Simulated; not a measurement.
Consider HfN.

```
Hf N
1.0
     4.86707    2.43353    2.43353
     0.00000   -2.43353    2.43353
     0.00000   -2.43353   -2.43353
Hf N
2 2
Direct
  0.50000 0.50000 0.99772
  0.00000 0.00000 0.99772
  0.25000 0.50000 0.27906
  0.75000 0.00000 0.27906
```

Space group Cm; a cell that goes back to a database of computed crystals (as listed there, or changed since), not necessarily the ambient phase; not relaxed (largest force 1.4 eV/Å).

Method: DFT PBEsol, scalar-relativistic, plane waves, PAW.

Predict the valence pseudo-density and electron localisation function between the atoms.

Hf–N (2.20 Å): the density is about 0.62 e/Å³ at the midpoint; the ELF peaks at about 0.80 in the valence shell of N, 0.7 Å from its nucleus, and drops to about 0.20 between the two atoms (no shared electron pair shows on this line).

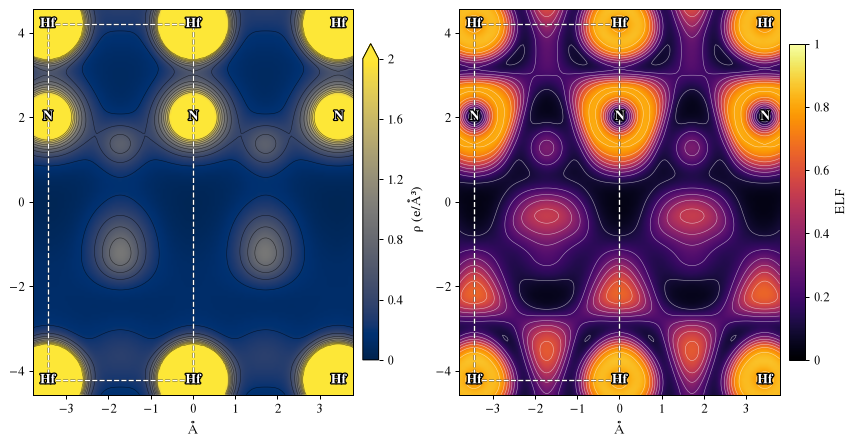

Computed valence pseudo-density and electron localisation function on the (101) plane of the conventional cell, in this order. Atoms just off the plane (N, 0.9 Å away) can leave unmarked features too.

The density is the valence pseudo-density of a PAW calculation; it isn't the true density close to the nuclei.

Time and hardware: the PBEsol single point behind this (4 atoms in its input) took 2.4 min of wall time on 2 threads of Intel Xeon Platinum 8259CL (Skylake/Cascade Lake), with a peak memory of 1.8 GiB. The host was shared with other jobs. The program was a development build.
